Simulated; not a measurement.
# SiO2: a changed input and its effect

System: SiO2 (P4₂/mnm, 6 atoms in the cell).
Method of the first run: DFT, PBE, plane waves, PAW, no spin polarisation.

The structure derives from an entry of the Crystallography Open Database. The geometry comes from this level: PBE. Text and figures count atoms from 1; the logs count them from 0 in places.

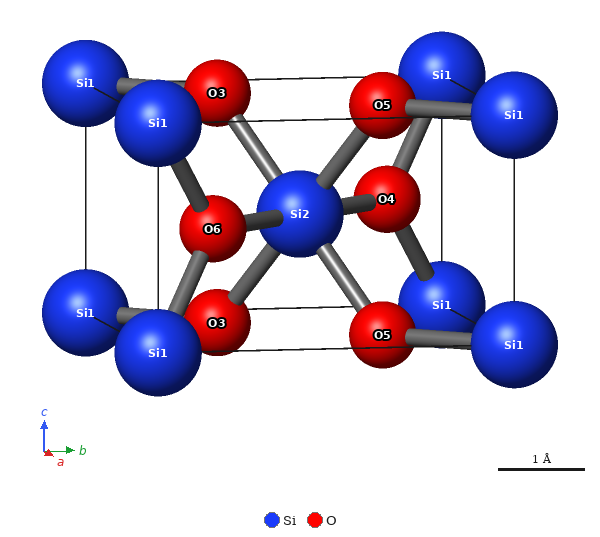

The structure as given in the input (ball-and-stick view of the cell of the calculation, seen slightly off an axis; atoms are numbered from 1 in the order of the input).

## Input file, the first run
```yaml
crystal:
  lattice:
    - [4.2357627961, 0.0, 0.0]
    - [0.0, 4.2357627961, 0.0]
    - [0.0, 0.0, 2.6904981268]
  atoms:
    - { symbol: Si, position: [0.0, 0.0, 0.0] }
    - { symbol: Si, position: [0.5, 0.5, 0.5] }
    - { symbol: O, position: [0.3069760528, 0.3069760528, 0.0] }
    - { symbol: O, position: [0.1930239472, 0.8069760528, 0.5] }
    - { symbol: O, position: [0.6930239472, 0.6930239472, 0.0] }
    - { symbol: O, position: [0.8069760528, 0.1930239472, 0.5] }
kpoints:
  mp_grid: { grid: [6, 6, 8] }
hamiltonian:
  xc: pbe
scf:
  occupations: { method: fixed }
  n_extra_bands: 5
output:
  forces: true
  stress: true
  eigenvalues: true
```

Command:
```bash
dft run input.yaml --threads 2 --pin off --max-ram 3686MiB --backend cpu --events-out ev --progress --plain --runs-dir out
```

Hardware: 2 threads of Arm Neoverse V1, 24 GiB of memory available, shared host.

## Output, shortened to warnings, some set-up lines, iterations and results (the first run)
```
Basis set: ecut = 420 eV, 961 PW (Γ), exchange–correlation on 60×60×36 points (8 copies of the dense FFT grid, shifted against one another)
Symmetry: 16 space group operations
k-points: 50 of 288
Initial density: superposition of atomic densities (neutral atoms: chi_scale 0, normalization atom), corrected by the library's trained network
[...]
SCF iter   1: F=—  HF=-3547.018004 eV  |F-HF|=—  |Δ(HF+E_count)|=         —  Δρ=2.85e-3  dr2=1.26e-3  ethr=1.77e-3  ⟨swp⟩=4.6  Hψ=4832  notcnv=0  defer=149
SCF iter   2: F=—  HF=-3547.018770 eV  |F-HF|=—  |Δ(HF+E_count)|=   7.66e-4  Δρ=1.43e-3  dr2=3.05e-4  ethr=3.93e-6  ⟨swp⟩=2.1  Hψ=2322  notcnv=0  defer=150
SCF iter   3: F=—  HF=-3547.018892 eV  |F-HF|=—  |Δ(HF+E_count)|=   1.22e-4  Δρ=6.03e-4  dr2=5.39e-5  ethr=9.53e-7  ⟨swp⟩=2.0  Hψ=1709  notcnv=0  defer=150
SCF iter   4: F=—  HF=-3547.018918 eV  |F-HF|=—  |Δ(HF+E_count)|=   2.60e-5  Δρ=8.86e-5  dr2=2.24e-6  ethr=1.68e-7  ⟨swp⟩=2.5  Hψ=1938  notcnv=0  defer=141
SCF iter   5: F=—  HF=-3547.018918 eV  |F-HF|=—  |Δ(HF+E_count)|=   1.75e-7  Δρ=2.56e-5  dr2=2.06e-7  ethr=6.99e-9  ⟨swp⟩=2.0  Hψ=1743  notcnv=0  defer=142
SCF iter   6: F=-3547.018918 eV  HF=-3547.018918 eV  |F-HF|=8.73e-9  |Δ(HF+E_count)|=   4.38e-8  Δρ=6.85e-6  dr2=1.32e-8  ethr=3.13e-10  ⟨swp⟩=10.3  Hψ=5578  notcnv=0
SCF 1 converged in 6 iterations: F = -3547.018918 eV  dr2 = 1.32e-8
SCF converged after 6 iterations
Free energy (F): -3547.018918 eV
Harris-Foulkes:  -3547.018918 eV  (|F-HF|=8.73e-9)
Internal energy: -3547.018918 eV  (E = F + TS)
E sigma→0 (E₀):  -3547.018918 eV
Fermi energy:    9.999743 eV
--- Per-component energies (eV) ---
  E_band       = 53.056641
  E_kinetic    = 810.621876
  E_local      = -1244.662777  (includes V_loc(G=0)·N_el)
  E_nonlocal   = 235.673563
  E_hartree    = 440.902736
  E_xc         = -411.047116
  E_vxc        = -478.430665  (∫ρ·V_xc dr)
  E_paw        = -1661.192769  (= ΣΔE_a)
  E_vpaw       = -151.964824  (= ΣTr[D̂ρ^β])
  E_aug_tail   = 0.010306  (compensation charges beyond the density's cutoff)
  E_ewald      = -1717.324737
  E_smearing   = -0.000000  (= −TS)
  E_closure    = 0.000000  (closes the sum)
  Σ components = -3547.018918   (vs F -3547.018918, Δ=0.00e0)
--- Forces (eV/Å), atoms counted from 1 ---
  atom   1  Si     0.00000000     0.00000000     0.00000000
  atom   2  Si     0.00000000    -0.00000000     0.00000000
  atom   3  O     -0.00024545    -0.00024545     0.00000000
  atom   4  O      0.00024545    -0.00024545     0.00000000
  atom   5  O      0.00024545     0.00024545     0.00000000
  atom   6  O     -0.00024545     0.00024545     0.00000000
  max |Σ_I F_I| component: 1.73e-18 eV/Å
--- Stress (GPa, compression-positive) ---
        0.048665       0.000000       0.000000
        0.000000       0.048665       0.000000
        0.000000       0.000000       0.021193
  P = ⅓ Tr σ = 0.0395 GPa (0.395 kbar)
```

For the second run the input was changed thus:
```diff
-    - [4.2357627961, 0.0, 0.0]
-    - [0.0, 4.2357627961, 0.0]
-    - [0.0, 0.0, 2.6904981268]
+    - [4.1929743879, 0.0, 0.0]
+    - [0.0, 4.1929743879, 0.0]
+    - [0.0, 0.0, 2.6633195198]
```

Predict how the results change.

With the same functional and potentials, the second run lies 7.2 meV per atom higher. The gap on the mesh goes from 5.04 to 5.58 eV. The pressure goes from 0.04 to 9.74 GPa. The largest force goes from 0.000 to 0.220 eV/Å. The volume per atom goes from 8.05 to 7.80 Å³. The cell is scaled evenly with the atoms at fixed fractional positions, so −ΔP/Δ ln V estimates the bulk modulus midway between the two volumes: about 320 GPa. The number of SCF iterations is the same. The plane waves at Γ go from 961 to 917.

## Output, shortened to warnings, some set-up lines, iterations and results (the second run)
```
Basis set: ecut = 420 eV, 917 PW (Γ), exchange–correlation on 60×60×36 points (8 copies of the dense FFT grid, shifted against one another)
Symmetry: 16 space group operations
k-points: 50 of 288
Initial density: superposition of atomic densities (neutral atoms: chi_scale 0, normalization atom), corrected by the library's trained network
[...]
SCF iter   1: F=—  HF=-3546.975126 eV  |F-HF|=—  |Δ(HF+E_count)|=         —  Δρ=3.24e-3  dr2=1.80e-3  ethr=1.77e-3  ⟨swp⟩=4.5  Hψ=4833  notcnv=0  defer=150
SCF iter   2: F=—  HF=-3546.975781 eV  |F-HF|=—  |Δ(HF+E_count)|=   6.55e-4  Δρ=1.56e-3  dr2=3.81e-4  ethr=5.62e-6  ⟨swp⟩=2.0  Hψ=2304  notcnv=0  defer=150
SCF iter   3: F=—  HF=-3546.975860 eV  |F-HF|=—  |Δ(HF+E_count)|=   7.94e-5  Δρ=6.80e-4  dr2=5.87e-5  ethr=1.19e-6  ⟨swp⟩=2.0  Hψ=1705  notcnv=0  defer=150
SCF iter   4: F=—  HF=-3546.975837 eV  |F-HF|=—  |Δ(HF+E_count)|=   2.37e-5  Δρ=9.57e-5  dr2=2.51e-6  ethr=1.83e-7  ⟨swp⟩=2.1  Hψ=1759  notcnv=0  defer=138
SCF iter   5: F=—  HF=-3546.975837 eV  |F-HF|=—  |Δ(HF+E_count)|=   3.69e-7  Δρ=3.33e-5  dr2=3.49e-7  ethr=7.85e-9  ⟨swp⟩=2.0  Hψ=1766  notcnv=0  defer=142
SCF iter   6: F=-3546.975837 eV  HF=-3546.975837 eV  |F-HF|=1.47e-8  |Δ(HF+E_count)|=   9.37e-8  Δρ=8.60e-6  dr2=2.11e-8  ethr=3.13e-10  ⟨swp⟩=10.6  Hψ=5621  notcnv=0
SCF 1 converged in 6 iterations: F = -3546.975837 eV  dr2 = 2.11e-8
SCF converged after 6 iterations
Free energy (F): -3546.975837 eV
Harris-Foulkes:  -3546.975837 eV  (|F-HF|=1.47e-8)
Internal energy: -3546.975837 eV  (E = F + TS)
E sigma→0 (E₀):  -3546.975837 eV
Fermi energy:    10.482047 eV
--- Per-component energies (eV) ---
  E_band       = 64.196836
  E_kinetic    = 815.603960
  E_local      = -1225.061151  (includes V_loc(G=0)·N_el)
  E_nonlocal   = 236.638157
  E_hartree    = 434.958025
  E_xc         = -412.327587
  E_vxc        = -480.122431  (∫ρ·V_xc dr)
  E_paw        = -1661.947753  (= ΣΔE_a)
  E_vpaw       = -152.792492  (= ΣTr[D̂ρ^β])
  E_aug_tail   = 0.010182  (compensation charges beyond the density's cutoff)
  E_ewald      = -1734.849669
  E_smearing   = -0.000000  (= −TS)
  E_closure    = -0.000000  (closes the sum)
  Σ components = -3546.975837   (vs F -3546.975837, Δ=0.00e0)
--- Forces (eV/Å), atoms counted from 1 ---
  atom   1  Si     0.00000000     0.00000000     0.00000000
  atom   2  Si     0.00000000    -0.00000000     0.00000000
  atom   3  O     -0.15580703    -0.15580703     0.00000000
  atom   4  O      0.15580703    -0.15580703     0.00000000
  atom   5  O      0.15580703     0.15580703     0.00000000
  atom   6  O     -0.15580703     0.15580703     0.00000000
  max |Σ_I F_I| component: 5.55e-17 eV/Å
--- Stress (GPa, compression-positive) ---
        8.960957       0.000000       0.000000
        0.000000       8.960957       0.000000
        0.000000       0.000000      11.285982
  P = ⅓ Tr σ = 9.7360 GPa (97.360 kbar)
```

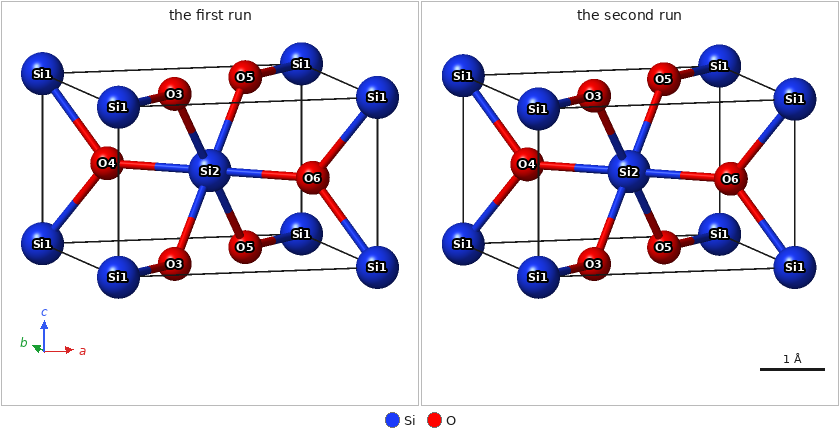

The two input geometries at one scale (ball-and-stick view of the cell of the calculation, seen slightly off an axis). The atoms keep their places relative to the cell (all moves are under 0.005 Å). The drawn cell changes as follows: a = b 4.236 → 4.193 Å (−1.0 %), c 2.690 → 2.663 Å (−1.0 %); the volume changes by −3.0 %. Among the contacts that change: Si1–O3 1.839 → 1.820 Å, Si1–O4 1.774 → 1.756 Å.

## The two runs side by side

| quantity | the first run | the second run |
| --- | --- | --- |
| outcome | converged | converged |
| free energy per atom (eV) | −591.1698 | −591.1626 |
| gap on the mesh (eV) | 5.04 | 5.58 |
| pressure (GPa) | 0.04 | 9.74 |
| volume per atom (Å³) | 8.05 | 7.80 |
| largest force (eV/Å) | 0.000 | 0.220 |
| SCF iterations | 6 | 6 |
| irreducible k-points | 50 | 50 |
| plane waves at Γ | 961 | 917 |
| wall time (shared host) | 1.5 s | 1.5 s |

For the second run: The cell is under a pressure of 9.7 GPa at this level, so it is not at its volume of zero pressure.
